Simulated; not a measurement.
## Ti₁₀PtC₅: geometry relaxation (part 3 of 3)

Continued. System: Ti₁₀PtC₅ (slab, 16 atoms in the cell). Method: DFT PBE, scalar-relativistic, plane waves, PAW, no spin polarisation; cutoff 420 eV, 6×6×1 k-mesh, Gaussian smearing of 0.1 eV. The structure derives from a Materials Project entry. The input holds or restrains some coordinates. It belongs to a series of runs on one base structure; here: Pt put at a hollow Ti-C site.

Geometry of the input (Å; fractional positions):
```
5.1451  0.0000  0.0000
-1.8480  5.0109  0.0000
0.0000  0.0000  25.1670
Ti 0.2641  0.2547  0.3377
Ti 0.7359  0.7453  0.3377
C  0.5000  0.0000  0.3377
Ti 0.2641  0.7547  0.3990
Ti 0.7359  0.2453  0.3990
C  0.5000  0.5000  0.3990
Ti 0.2676  0.2588  0.4606
Ti 0.7324  0.7412  0.4606
C  0.5000  0.0000  0.4601
Ti 0.2598  0.7573  0.5215
Ti 0.7402  0.2427  0.5215
C  0.5000  0.5000  0.5227
Ti 0.2728  0.2403  0.5800
Ti 0.7272  0.7597  0.5800
C  0.5000  0.0000  0.5818
Pt 0.8864  0.1202  0.6732
```

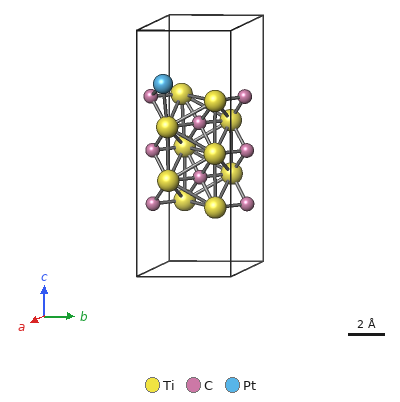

The geometry at step 9 of the log (ball-and-stick view of the cell of the calculation, with the vacuum cut short, seen slightly off an axis).

Trajectory as extended XYZ, continued
```
16
Lattice="5.1451 0.0000 0.0000 -1.8480 5.0109 0.0000 0.0000 0.0000 25.1670" Properties=species:S:1:pos:R:3:forces:R:3 step=3 energy=-38774.75278
Ti    0.8880    1.2762    8.5000    1.0215  -0.2654   0.7195
Ti    2.4091    3.7347    8.5000   -1.0128   0.3069   0.7175
C     2.5726    0.0000    8.5000   -0.0136  -0.0067   0.1276
Ti   -0.0359    3.7817   10.0418   -0.0222   0.1641  -0.3013
Ti    3.3331    1.2292   10.0418    0.0181  -0.1766  -0.2851
C     1.6486    2.5055   10.0418    0.0097  -0.0172  -0.6250
Ti    0.8963    1.3025   11.6025   -0.0475   0.0223   0.0256
Ti    2.4048    3.7085   11.6049    0.0411   0.0076   0.0565
C     2.5751    0.0026   11.5893    0.0191   0.0355   0.1467
Ti   -0.0472    3.7926   13.1200    0.1359  -0.0509   0.0580
Ti    3.3354    1.2197   13.1382   -0.1689   0.0757   0.0948
C     1.6446    2.5071   13.2253   -0.0195   0.0227   0.2366
Ti    0.9076    1.1524   14.7290    0.0287  -0.2326   0.3221
Ti    2.3576    3.8760   14.7125    0.0338   0.1123   0.2297
C     2.5441   -0.0008   14.6304   -0.2993  -0.0816  -0.0808
Pt    4.4048    0.5780   16.5566    0.2766   0.0842  -1.4428
16
Lattice="5.1451 0.0000 0.0000 -1.8480 5.0109 0.0000 0.0000 0.0000 25.1670" Properties=species:S:1:pos:R:3:forces:R:3 step=4 energy=-38774.93774
Ti    0.8880    1.2762    8.5000    1.0213  -0.2571   0.7219
Ti    2.4091    3.7347    8.5000   -1.0103   0.2995   0.7296
C     2.5726    0.0000    8.5000   -0.0123  -0.0093   0.1414
Ti   -0.0359    3.7817   10.0418   -0.0024   0.1949  -0.2634
Ti    3.3331    1.2292   10.0418   -0.0162  -0.1906  -0.2248
C     1.6486    2.5055   10.0418    0.0158  -0.0045  -0.5993
Ti    0.8908    1.3040   11.6040    0.0104  -0.0165  -0.0210
Ti    2.4066    3.7090   11.6104    0.0096   0.0201   0.0178
C     2.5744    0.0041   11.6004    0.0176   0.0396   0.0142
Ti   -0.0436    3.7740   13.1163    0.0399   0.0180   0.0237
Ti    3.3204    1.2224   13.1501    0.1048  -0.0277   0.0142
C     1.6428    2.5044   13.2310   -0.0068   0.0141   0.1066
Ti    0.9224    1.1378   14.7160    0.3017  -0.0040  -0.2741
Ti    2.3576    3.8710   14.6992    0.0609  -0.3257  -0.2761
C     2.5269   -0.0270   14.6163   -0.1575  -0.1829   0.0722
Pt    4.4257    0.6298   16.3701   -0.3763   0.4321  -0.1814
16
Lattice="5.1451 0.0000 0.0000 -1.8480 5.0109 0.0000 0.0000 0.0000 25.1670" Properties=species:S:1:pos:R:3:forces:R:3 step=5 energy=-38775.10256
Ti    0.8880    1.2762    8.5000    1.0236  -0.2542   0.7078
Ti    2.4091    3.7347    8.5000   -1.0058   0.2935   0.7279
C     2.5726    0.0000    8.5000   -0.0121  -0.0087   0.1378
Ti   -0.0359    3.7817   10.0418    0.0254   0.1989  -0.2840
Ti    3.3331    1.2292   10.0418    0.0101  -0.1988  -0.2311
C     1.6486    2.5055   10.0418    0.0264  -0.0102  -0.6227
Ti    0.8947    1.2974   11.5984    0.0725  -0.0043   0.0075
Ti    2.4129    3.7085   11.6088   -0.0041  -0.0263   0.0082
C     2.5803    0.0023   11.6006    0.0185   0.0177  -0.0534
Ti   -0.0369    3.7569   13.1046    0.0049   0.0040   0.0141
Ti    3.3337    1.2065   13.1548    0.1605  -0.0105   0.0042
C     1.6535    2.4934   13.2206    0.0365   0.0154  -0.0034
Ti    0.9437    1.1239   14.6770    0.1097   0.0317  -0.0944
Ti    2.3687    3.8451   14.6703    0.0938  -0.3006  -0.1442
C     2.5227   -0.0644   14.6068   -0.0281  -0.1598   0.2633
Pt    4.3313    0.7440   16.2433   -0.5316   0.4120  -0.4369
16
Lattice="5.1451 0.0000 0.0000 -1.8480 5.0109 0.0000 0.0000 0.0000 25.1670" Properties=species:S:1:pos:R:3:forces:R:3 step=6 energy=-38775.29624
Ti    0.8880    1.2762    8.5000    1.0250  -0.2585   0.6991
Ti    2.4091    3.7347    8.5000   -1.0004   0.2903   0.7271
C     2.5726    0.0000    8.5000   -0.0129  -0.0075   0.1382
Ti   -0.0359    3.7817   10.0418    0.0551   0.2047  -0.2882
Ti    3.3331    1.2292   10.0418    0.0516  -0.2110  -0.2369
C     1.6486    2.5055   10.0418    0.0334  -0.0256  -0.6349
Ti    0.9035    1.2924   11.5964    0.0614  -0.0034   0.0488
Ti    2.4182    3.7046   11.6079   -0.0134  -0.0265   0.0213
C     2.5876   -0.0004   11.6007    0.0170  -0.0073  -0.0668
Ti   -0.0300    3.7459   13.1017   -0.0073  -0.0116   0.0168
Ti    3.3479    1.1915   13.1638    0.1434   0.0385  -0.0117
C     1.6641    2.4835   13.2140    0.0531   0.0264  -0.0680
Ti    0.9531    1.1171   14.6596    0.0926   0.0591  -0.0729
Ti    2.3763    3.8198   14.6559    0.1218  -0.3184  -0.0763
C     2.5167   -0.0936   14.6152    0.0683  -0.1268   0.3855
Pt    4.2280    0.8486   16.1150   -0.6876   0.3765  -0.5834
16
Lattice="5.1451 0.0000 0.0000 -1.8480 5.0109 0.0000 0.0000 0.0000 25.1670" Properties=species:S:1:pos:R:3:forces:R:3 step=7 energy=-38775.50883
Ti    0.8880    1.2762    8.5000    1.0216  -0.2674   0.6895
Ti    2.4091    3.7347    8.5000   -0.9945   0.2896   0.7232
C     2.5726    0.0000    8.5000   -0.0146  -0.0050   0.1445
Ti   -0.0359    3.7817   10.0418    0.0802   0.2068  -0.2895
Ti    3.3331    1.2292   10.0418    0.0894  -0.2213  -0.2411
C     1.6486    2.5055   10.0418    0.0374  -0.0423  -0.6275
Ti    0.9106    1.2882   11.5970    0.0462   0.0076   0.0668
Ti    2.4222    3.7018   11.6077   -0.0286  -0.0289   0.0272
C     2.5932   -0.0033   11.6009    0.0042  -0.0325  -0.0808
Ti   -0.0241    3.7370   13.1023   -0.0019  -0.0072   0.0360
Ti    3.3590    1.1806   13.1708    0.1106   0.0767  -0.0758
C     1.6735    2.4763   13.2069    0.0546   0.0465  -0.1164
Ti    0.9589    1.1137   14.6461    0.0852   0.0771  -0.0580
Ti    2.3834    3.7937   14.6474    0.1282  -0.3298  -0.0196
C     2.5101   -0.1196   14.6288    0.1457  -0.0961   0.4422
Pt    4.1247    0.9472   15.9823   -0.7625   0.3257  -0.6201
16
Lattice="5.1451 0.0000 0.0000 -1.8480 5.0109 0.0000 0.0000 0.0000 25.1670" Properties=species:S:1:pos:R:3:forces:R:3 step=8 energy=-38775.71000
Ti    0.8880    1.2762    8.5000    1.0166  -0.2780   0.6753
Ti    2.4091    3.7347    8.5000   -0.9923   0.2886   0.7151
C     2.5726    0.0000    8.5000   -0.0162  -0.0006   0.1519
Ti   -0.0359    3.7817   10.0418    0.0955   0.1911  -0.3034
Ti    3.3331    1.2292   10.0418    0.1224  -0.2259  -0.2549
C     1.6486    2.5055   10.0418    0.0411  -0.0562  -0.6167
Ti    0.9153    1.2852   11.5980    0.0208   0.0146   0.0507
Ti    2.4244    3.7000   11.6071   -0.0418  -0.0235   0.0193
C     2.5959   -0.0073   11.5988   -0.0224  -0.0603  -0.0951
Ti   -0.0194    3.7298   13.1045   -0.0131   0.0116   0.0534
Ti    3.3651    1.1736   13.1682    0.0805   0.0943  -0.1643
C     1.6808    2.4720   13.1983    0.0368   0.0662  -0.1598
Ti    0.9608    1.1129   14.6335    0.0747   0.0882  -0.0425
Ti    2.3883    3.7678   14.6439    0.1198  -0.3044   0.0389
C     2.5016   -0.1430   14.6421    0.2057  -0.0866   0.4371
Pt    4.0244    1.0470   15.8483   -0.7274   0.2799  -0.5096
16
Lattice="5.1451 0.0000 0.0000 -1.8480 5.0109 0.0000 0.0000 0.0000 25.1670" Properties=species:S:1:pos:R:3:forces:R:3 step=9 energy=-38775.90789
Ti    0.8880    1.2762    8.5000    1.0108  -0.2977   0.6663
Ti    2.4091    3.7347    8.5000   -0.9982   0.2927   0.7060
C     2.5726    0.0000    8.5000   -0.0109   0.0075   0.1501
Ti   -0.0359    3.7817   10.0418    0.0729   0.1484  -0.3335
Ti    3.3331    1.2292   10.0418    0.1385  -0.2301  -0.2830
C     1.6486    2.5055   10.0418    0.0304  -0.0557  -0.6011
Ti    0.9154    1.2871   11.6011    0.0065  -0.0087  -0.0011
Ti    2.4201    3.7004   11.6057    0.0070   0.0125   0.0040
C     2.5907   -0.0139   11.5905   -0.0600  -0.0614  -0.0080
Ti   -0.0131    3.7368   13.1251    0.0128   0.0547   0.0794
Ti    3.3702    1.1779   13.1439    0.0616   0.0590  -0.2069
C     1.6866    2.4764   13.1833   -0.0174   0.0197  -0.1176
Ti    0.9705    1.1235   14.6344   -0.0517   0.0154  -0.0149
Ti    2.4047    3.7210   14.6581    0.1006  -0.2229   0.0412
C     2.5170   -0.1588   14.6850    0.1470  -0.1356   0.2058
Pt    3.9002    1.1274   15.7212   -0.4466   0.4010  -0.2841
16
Lattice="5.1451 0.0000 0.0000 -1.8480 5.0109 0.0000 0.0000 0.0000 25.1670" Properties=species:S:1:pos:R:3:forces:R:3 step=10 energy=-38776.04183
Ti    0.8880    1.2762    8.5000    1.0142  -0.3083   0.6541
Ti    2.4091    3.7347    8.5000   -1.0117   0.2897   0.6911
C     2.5726    0.0000    8.5000    0.0041   0.0156   0.1421
Ti   -0.0359    3.7817   10.0418    0.0388   0.0783  -0.3716
Ti    3.3331    1.2292   10.0418    0.1330  -0.2508  -0.3077
C     1.6486    2.5055   10.0418    0.0280  -0.0322  -0.6033
Ti    0.9108    1.2858   11.5969    0.0068   0.0040  -0.0435
Ti    2.4189    3.7044   11.6044   -0.0205   0.0035   0.0010
C     2.5785   -0.0239   11.5854   -0.0508  -0.0416  -0.0096
Ti   -0.0077    3.7463   13.1475   -0.0220   0.0102   0.0665
Ti    3.3734    1.1874   13.1018    0.0321   0.0103  -0.1159
C     1.6841    2.4784   13.1672   -0.0486  -0.0018  -0.0153
Ti    0.9645    1.1190   14.6262   -0.0715   0.0932  -0.0541
Ti    2.4214    3.6822   14.6752    0.0030  -0.1279   0.0015
C     2.5364   -0.1746   14.7168    0.1557  -0.0312   0.1450
Pt    3.7974    1.2570   15.6181   -0.1891   0.2879  -0.1836
16
Lattice="5.1451 0.0000 0.0000 -1.8480 5.0109 0.0000 0.0000 0.0000 25.1670" Properties=species:S:1:pos:R:3:forces:R:3 step=11 energy=-38776.09969
Ti    0.8880    1.2762    8.5000    1.0139  -0.3088   0.6400
Ti    2.4091    3.7347    8.5000   -1.0251   0.2880   0.6704
C     2.5726    0.0000    8.5000    0.0223   0.0135   0.1324
Ti   -0.0359    3.7817   10.0418   -0.0595   0.0097  -0.4184
Ti    3.3331    1.2292   10.0418    0.1007  -0.2726  -0.3372
C     1.6486    2.5055   10.0418    0.0295   0.0353  -0.6516
Ti    0.9009    1.2899   11.5833   -0.0169  -0.0221   0.0173
Ti    2.4050    3.7109   11.6041    0.0180   0.0306   0.0312
C     2.5568   -0.0314   11.5822   -0.0469  -0.0120   0.0067
Ti   -0.0165    3.7676   13.1849   -0.0519   0.0332   0.0383
Ti    3.3697    1.2030   13.0599    0.0118   0.0105  -0.0742
C     1.6660    2.4892   13.1528   -0.0533  -0.0165  -0.0715
Ti    0.9536    1.1487   14.6088   -0.0576  -0.0460  -0.0095
Ti    2.4179    3.6625   14.6810    0.0313   0.1622  -0.0261
C     2.5618   -0.1526   14.7543    0.0553   0.0980   0.0027
Pt    3.7277    1.4137   15.5253    0.0287  -0.0026   0.0498
16
Lattice="5.1451 0.0000 0.0000 -1.8480 5.0109 0.0000 0.0000 0.0000 25.1670" Properties=species:S:1:pos:R:3:forces:R:3 step=12 energy=-38776.11338
Ti    0.8880    1.2762    8.5000    1.0065  -0.3047   0.6395
Ti    2.4091    3.7347    8.5000   -1.0324   0.2819   0.6458
C     2.5726    0.0000    8.5000    0.0019   0.0140   0.1369
Ti   -0.0359    3.7817   10.0418   -0.1115   0.0530  -0.3875
Ti    3.3331    1.2292   10.0418    0.0451  -0.2219  -0.3679
C     1.6486    2.5055   10.0418    0.0467   0.1596  -0.6563
Ti    0.8947    1.3141   11.5888   -0.0041   0.0022  -0.0025
Ti    2.3989    3.7430   11.5983   -0.0223  -0.0240  -0.0466
C     2.5356   -0.0149   11.5835    0.0401   0.0476  -0.0159
Ti   -0.0222    3.8222   13.2073    0.0515   0.0156   0.0031
Ti    3.3716    1.2534   13.0366   -0.0121   0.0091  -0.0313
C     1.6623    2.5378   13.1430   -0.0511   0.0031  -0.0207
Ti    0.9685    1.2264   14.6100    0.0112  -0.0108   0.0677
Ti    2.4412    3.7775   14.6292    0.0958  -0.0699   0.0844
C     2.5973   -0.0540   14.7439   -0.0816   0.0234  -0.0148
Pt    3.7450    1.5347   15.5045    0.0164   0.0208  -0.0337
16
Lattice="5.1451 0.0000 0.0000 -1.8480 5.0109 0.0000 0.0000 0.0000 25.1670" Properties=species:S:1:pos:R:3:forces:R:3 step=13 energy=-38776.11548
Ti    0.8880    1.2762    8.5000    1.0077  -0.3076   0.6463
Ti    2.4091    3.7347    8.5000   -1.0284   0.2821   0.6400
C     2.5726    0.0000    8.5000   -0.0031   0.0124   0.1360
Ti   -0.0359    3.7817   10.0418   -0.0857   0.0723  -0.3529
Ti    3.3331    1.2292   10.0418    0.0750  -0.2032  -0.4072
C     1.6486    2.5055   10.0418    0.0338   0.1441  -0.6605
Ti    0.8989    1.3130   11.5910    0.0114   0.0107  -0.0009
Ti    2.4030    3.7409   11.5938    0.0106  -0.0034  -0.0078
C     2.5467   -0.0101   11.5829   -0.0146  -0.0003  -0.0125
Ti   -0.0057    3.8303   13.2101   -0.0237  -0.0089   0.0195
Ti    3.3794    1.2615   13.0327    0.0078   0.0007   0.0223
C     1.6662    2.5398   13.1443    0.0062   0.0041   0.0071
Ti    0.9831    1.2318   14.6231    0.0434  -0.0133  -0.0137
Ti    2.4600    3.7707   14.6401   -0.0065   0.0118  -0.0275
C     2.6116   -0.0481   14.7451   -0.0096  -0.0055   0.0004
Pt    3.7622    1.5403   15.5000   -0.0249   0.0041   0.0113
16
Lattice="5.1451 0.0000 0.0000 -1.8480 5.0109 0.0000 0.0000 0.0000 25.1670" Properties=species:S:1:pos:R:3:forces:R:3 step=14 energy=-38776.11578
Ti    0.8880    1.2762    8.5000    1.0074  -0.3073   0.6462
Ti    2.4091    3.7347    8.5000   -1.0276   0.2820   0.6383
C     2.5726    0.0000    8.5000   -0.0044   0.0139   0.1365
Ti   -0.0359    3.7817   10.0418   -0.0882   0.0709  -0.3564
Ti    3.3331    1.2292   10.0418    0.0762  -0.2042  -0.4021
C     1.6486    2.5055   10.0418    0.0344   0.1431  -0.6638
Ti    0.9000    1.3146   11.5919   -0.0011  -0.0056  -0.0024
Ti    2.4035    3.7415   11.5923   -0.0024  -0.0001   0.0035
C     2.5450   -0.0103   11.5827    0.0009  -0.0015   0.0006
Ti   -0.0075    3.8289   13.2116    0.0043   0.0013  -0.0060
Ti    3.3810    1.2601   13.0342   -0.0030   0.0021  -0.0043
C     1.6678    2.5405   13.1441   -0.0011   0.0023  -0.0008
Ti    0.9878    1.2334   14.6244    0.0011   0.0045   0.0059
Ti    2.4614    3.7758   14.6343    0.0093   0.0038   0.0044
C     2.6112   -0.0489   14.7451   -0.0011   0.0025   0.0067
Pt    3.7607    1.5447   15.4998   -0.0047  -0.0075  -0.0063
```

Key numbers

- outcome: converged under the restraints of the input
- electrons treated: 158
- free energy: −38776.1158 eV
- work function, top face: 4.36 eV
- work function, bottom face: 3.07 eV
- Fermi energy: 2.165 eV
- gap on the k-point mesh: none (metallic)
- final volume: 648.85 Å³
- work function (upper face): 4.36 eV
- largest force (length of the vector) at the end, held atoms and coordinates included: 1.242 eV/Å
- hardware: 2 threads of Intel Xeon (Granite Rapids), 32 GiB of memory available, shared host
- wall time: 9.7 min (CPU time 19 min)
- peak memory: 1.6 GiB

The program warns: the exchange-correlation potential is rough where the density is thin. Spin–orbit coupling is left out, which matters for Pt.
